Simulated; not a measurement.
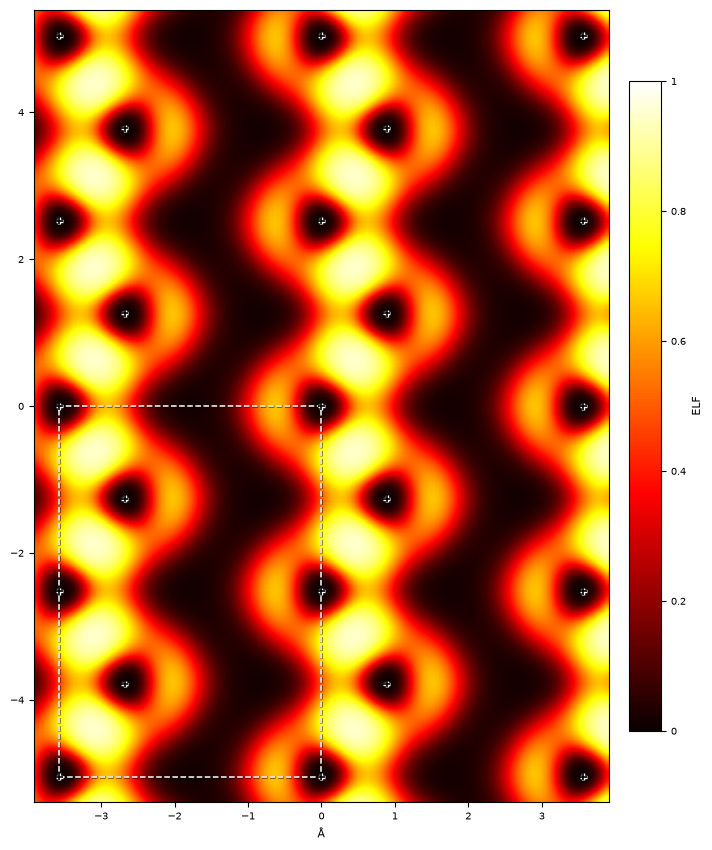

The electron localisation function on a plane through atoms (crosses mark nuclei in the plane).

Method: Kohn-Sham DFT of a periodic cell, PBE, all-electron PAW datasets made for the crystal.

Candidates:
A. ZrS, a = 5.25 Å, b = 5.25 Å, c = 5.25 Å, α = 90.00°, β = 90.00°, γ = 90.00°. Space group Fm-3m.
B. C, a = 3.57 Å, b = 3.57 Å, c = 3.57 Å, α = 90.00°, β = 90.00°, γ = 90.00°. Space group Fd-3m.
C. PbSe, a = 6.12 Å, b = 6.12 Å, c = 6.12 Å, α = 90.00°, β = 90.00°, γ = 90.00°. Space group Fm-3m; computed pressure about 2 GPa in this cell.

Which candidate gave the map?

Answer. Candidate B: C on the (101) plane of the conventional cell, which holds C. C–C (1.54 Å): the ELF peaks at about 0.95 between the atoms; localised, covalent bonding.

Run times: 3 timed runs behind this (inputs of 2 atoms) needed 3.3 to 13 s of wall time each, on one thread of Arm Neoverse V1 or Intel Xeon at 2.5 GHz (Skylake/Cascade Lake). The hosts were shared, so the times are rough. The program was a development build.
